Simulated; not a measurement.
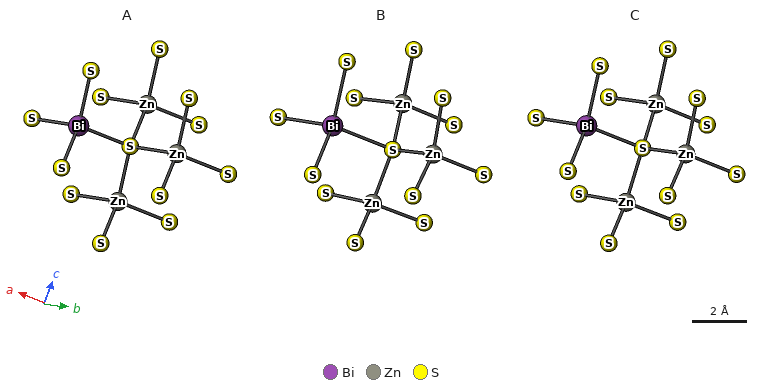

3 geometries from one relaxation of a defect cell of composition Zn15BiS16, in shuffled order. Style: ball-and-stick. Shown: the atoms within 4.2 Å of the atom that moves most (axes of the cell of the calculation (origin shifted)), from a free direction.

The calculation used DFT PBE, scalar-relativistic, plane waves, PAW. Settings: plane-wave cutoff 420 eV; k-point mesh 2 × 2 × 2; occupations gaussian; smearing width 0.02 eV; mesh shifted by (0.5, 0.5, 0.5); collinear spin; atoms relaxed in a fixed cell; force threshold 0.03 eV/Å; at most 40 steps.

Put them in the order of the run, from the start to the converged end.

Answer. A, C, B. They are steps 0, 1, 3, at +3.318 eV per cell of the calculation, +0.656 eV per cell of the calculation relative to the last. The largest moves, 0.38 Å, are those of S atoms. Largest moves by element: S 0.38 Å, Zn 0.08 Å. Bi stays in place. The cell stays as it was. Near-neighbour distances that change, for instance: Bi–S 2.357 → 2.741 Å, S–Zn 2.357 → 2.327 Å. Among the angles between lasting bonds that change: S–Zn–S 109.5° → 100.3°, Bi–S–Zn 109.5° → 101.4°, Zn–S–Zn 109.5° → 116.2°. After 3 geometry steps the energy has fallen by 3.318 eV per cell of the calculation. The largest force component goes from 2.9 to 0.012 eV/Å. The run took 46 s on 8 threads of Arm Neoverse V2, with other jobs on the host, peak memory 2.5 GiB.
